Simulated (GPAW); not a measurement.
System: BaTiO3, space group Amm2, 5 atoms in the primitive cell.

```cif
data_structure
_symmetry_space_group_name_H-M 'P 1'
_symmetry_Int_Tables_number 1
_cell_length_a 3.9855
_cell_length_b 4.0178
_cell_length_c 4.0178
_cell_angle_alpha 89.834
_cell_angle_beta 90.000
_cell_angle_gamma 90.000
_cell_volume 64.34
loop_
_atom_site_label
_atom_site_type_symbol
_atom_site_fract_x
_atom_site_fract_y
_atom_site_fract_z
_atom_site_occupancy
Ba1 Ba 0.00000 0.00000 0.00000 1
Ti1 Ti 0.50000 0.51240 0.51240 1
O1 O 0.50000 0.99184 0.50524 1
O2 O 0.50000 0.50524 0.99184 1
O3 O 0.00000 0.48740 0.48740 1
```

Method: WC, PAW data sets generated in the run's folder for this functional, spin-orbit coupling, no magnetisation, 4×4×4 k mesh, 800 eV cutoff (GPAW 26.7.0).

What does the calculation give for the electronic structure? The path is Γ–X–S–R–A–Z–Γ–Y|X1–A1|T–Y|Z–T.

The bands leave a gap. The gap along this path is 1.83 eV and indirect, from the valence-band top at A to the conduction-band bottom at Γ; the smallest direct gap is 1.99 eV, at Γ. At R the top valence band lies only 0.08 eV lower. The top valence band spans 1.0 eV and the lowest conduction band 2.4 eV. The direct gaps are 3.65 eV at R, 4.18 eV at T and 3.68 eV at X.

The k mesh is coarse. Spin-orbit coupling was added after a scalar SCF, so levels and gaps hold it while energy, forces, pressure and moments don't. This program's spin-orbit splittings come out too wide for heavy elements. LDA, GGA and most meta-GGA functionals understate gaps. In reduced coordinates of the cell that was run, X is (0, 0.499, −0.499), S is (0, 0, −0.5), R is (−0.5, 0, −0.5), A is (−0.5, 0.499, −0.499), Z is (−0.5, 0, 0), Y is (0, −0.5, −0.5), X1 is (0, −0.499, −0.501), A1 is (−0.5, −0.499, −0.501) and T is (−0.5, −0.5, −0.5).

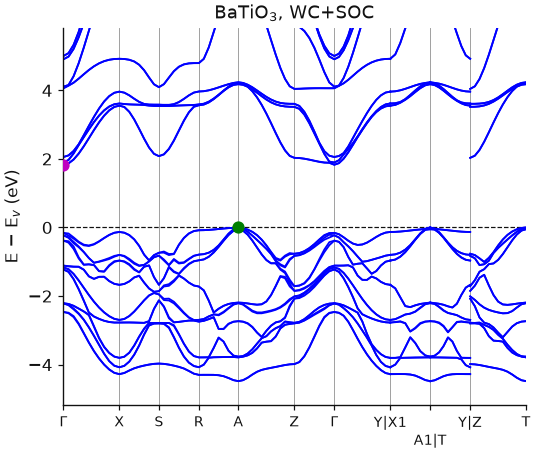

Band structure. Energies are counted from the top of the valence band.

The WC band structure behind this (5 atoms in its input) took 2.8 min on one thread of Arm Neoverse V2. The host was shared with other jobs, which can slow a run.
